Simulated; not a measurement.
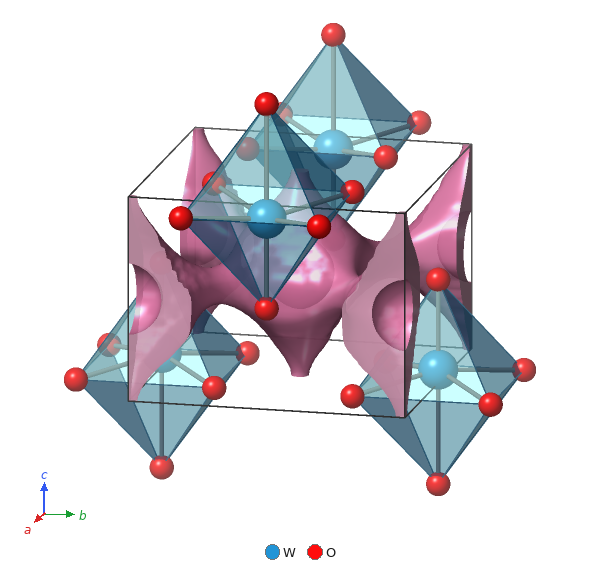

Bond-valence mismatch map for Li+ in WO$_{3}$ in space group P4/nmm: the pink surface encloses the points where |V − 1| < 0.4 v.u. (1×1×1 cells, view slightly off an axis). Pale faces close the region where the drawn box cuts it.

At each point the valence sum V of a Li+ ion is computed from the anions within 5 Å (s = exp((R0 − d)/b), R0 fitted to published crystal structures with b = 0.37 Å; R0: Li+–O 1.449 Å). Points too close to the other cations are excluded (2.1 Å from W). Li+ is a guest here, not part of the formula. This is an empirical screen for pathways, not an energy calculation.

Origin of the cell: a calculation's input that goes back to an entry of the Crystallography Open Database (an earlier step may have relaxed or displaced it).

```
W O
1.0
     5.30310    0.00000    0.00000
     0.00000    5.30310    0.00000
     0.00000    0.00000    3.93480
W O
2 6
Direct
  0.00000 0.50000 0.93360
  0.50000 0.00000 0.06640
  0.75000 0.25000 0.00000
  0.25000 0.25000 0.00000
  0.25000 0.75000 0.00000
  0.75000 0.75000 0.00000
  0.00000 0.50000 0.49400
  0.50000 0.00000 0.50600
```

**How are the low-mismatch regions connected?**

The regions form a three-dimensional network.

**At which mismatch do paths open?**

From a mismatch of about 0.20 v.u. the regions form a two-dimensional network in layers parallel to (001). From a mismatch of about 0.35 v.u. the regions form a three-dimensional network. These are grid estimates, good to about 0.1 v.u.

Cost: the PBE single point behind this (16 atoms in its input) took 4.1 s (wall time) on 4 threads (processor not recorded). Command: `dft run input.yaml --threads 4 --pin off --max-ram 5120MiB --backend cpu --events-out ev --progress --plain --runs-dir out`. The program was a development build.
